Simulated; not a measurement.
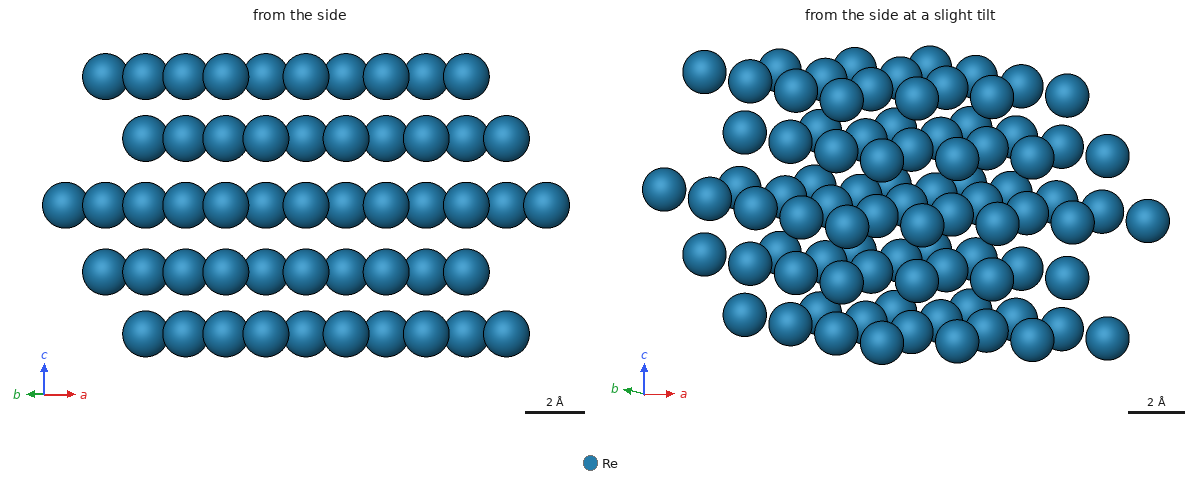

A spheres-only picture of a periodic slab, seen from the side and from the side at a slight tilt. The surface normal points up in side views; the vacuum is left out. 4×4 cells are drawn in the plane, with atoms at the edges repeated.

The cell holds 5 Re. The slab was cut from bulk Re (Fm-3m).

**How far does the slab extend along the normal?**

About 9 Å from the lowest to the highest atom.

**How many atomic planes are there, and what do they hold from the top down?**

Five planes: Re / Re / Re / Re / Re.

**Which lattice plane is parallel to the surface?**

(1 1 1).

Computed with DFT PBEsol, scalar-relativistic, plane waves, PAW. Settings: a kinetic-energy cutoff of 420 eV, a 15×15×1 grid in reciprocal space, Gaussian smearing of 0.1 eV, no spin polarisation.

**What work functions does the calculation give?**

5.19 eV on both faces.

It derives from a structure based on an entry of the Crystallography Open Database, from which, or from its relaxed cell, a slab was cut. The atoms were relaxed in a fixed cell with DFT PBEsol, scalar-relativistic, plane waves, PAW.

The PBEsol relaxation behind this (5 atoms in its input) took 45 s of wall time on one thread (processor not recorded). The program was a development build.
